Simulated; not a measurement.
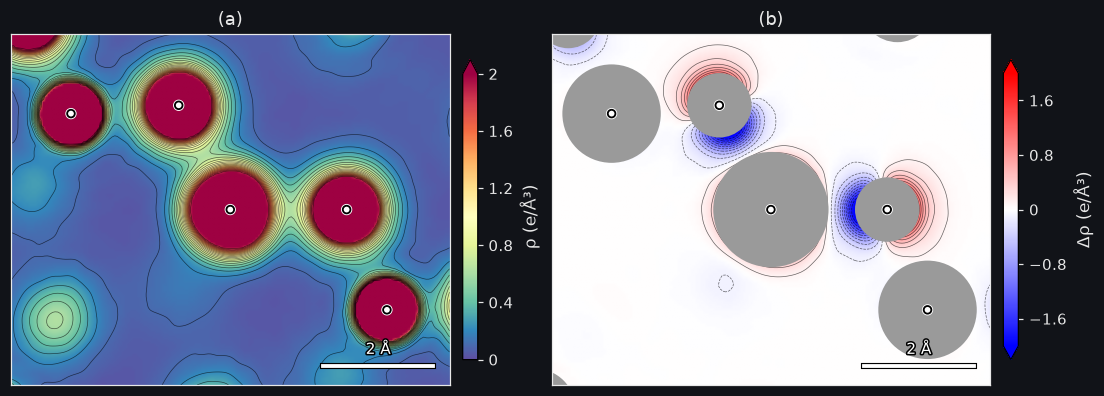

A point defect in MgO, in a 48-site supercell (relaxed): (a) valence pseudo-density and (b) its difference from the perfect crystal, on a plane through the defect site (centre) and two of its neighbours; periodic copies of the defect may show near the edges. Circles mark nuclei; grey discs cover the cores in (b).

Host space group P6_3mc; k mesh 2×2×2, Gaussian smearing of 0.05 eV; spin-polarised. The host cell comes from a database of computed structures, not from a measurement. Periodic copies of the defect are only 7.6 Å apart, so its states may overlap. The defect started at one place with small seeded moments; other sites and spin states weren't tried.

Theory: DFT PBE, scalar-relativistic, plane waves, PAW.

Q: Which defect is it: interstitial H, a magnesium vacancy or Y on a magnesium site?

A: Y on a magnesium site: the site holds an atom whose density differs from that of its host twins. Counted by group (filled d shells left out), the cell holds 1 valence electron more than the perfect one, and no moment. The electron count is odd, yet no moment remains: both spins share partly filled bands (by smearing, or filled at some k-points only), which isn't shown to be the ground state.

Timing: 3 timed runs behind this (inputs of 48 atoms) took 7.2 s to 3 min of wall time each, on 4 threads of Intel Xeon Platinum 8375C (Ice Lake). Launch command: `dft run input.yaml --threads 4 --pin off --max-ram 10240MiB --backend cpu --events-out ev --progress --plain --runs-dir out`. The machines were shared, so the times are rough. The program was a development build.
